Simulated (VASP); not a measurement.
The compound is AlP (space group P6_3mc, No. 186), taken as a cell listed in the Materials Project, as set up for an electronic-structure calculation.

```yaml
crystal:
  lattice:
    - [3.86348, 0.00000, 0.00000]
    - [-1.93174, 3.34587, 0.00000]
    - [0.00000, 0.00000, 6.34144]
  atoms:
    - { symbol: P, position: [0.66667, 0.33333, 0.87493] }
    - { symbol: P, position: [0.33333, 0.66667, 0.37493] }
    - { symbol: Al, position: [0.66667, 0.33333, 0.50007] }
    - { symbol: Al, position: [0.33333, 0.66667, 0.00007] }
```

Bonds are taken as Al–P below 2.7 Å. Atoms with one bond or none are removed and atoms with two bonds are replaced by edges, until no such atom is left.

Derive the underlying net.

The result is a uninodal 4-connected, three-periodic net: P and Al are 4-connected nodes. It is the lon net, known from lonsdaleite, wurtzite and tridymite. It is a single net, without interpenetration.

```
    node  links  point symbol  coordination sequence
P and Al      4           6^6          4 12 25 44 67
```

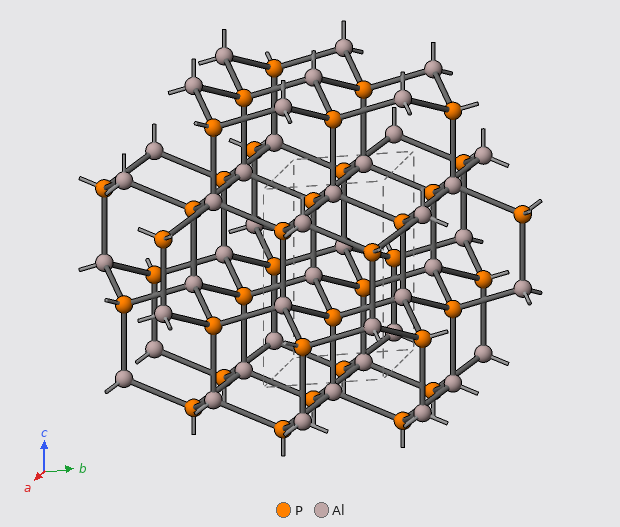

Nodes are coloured by element. Edges to nodes outside the piece are drawn as stubs.

Time and hardware: the PBE single point behind this (4 atoms in its input) took 23 s of wall time on one MPI rank of AMD EPYC 9R45 (Zen 5). Command: `mpirun -np 1 vasp_std > vasp.out`. The host was shared, so the time is rough.
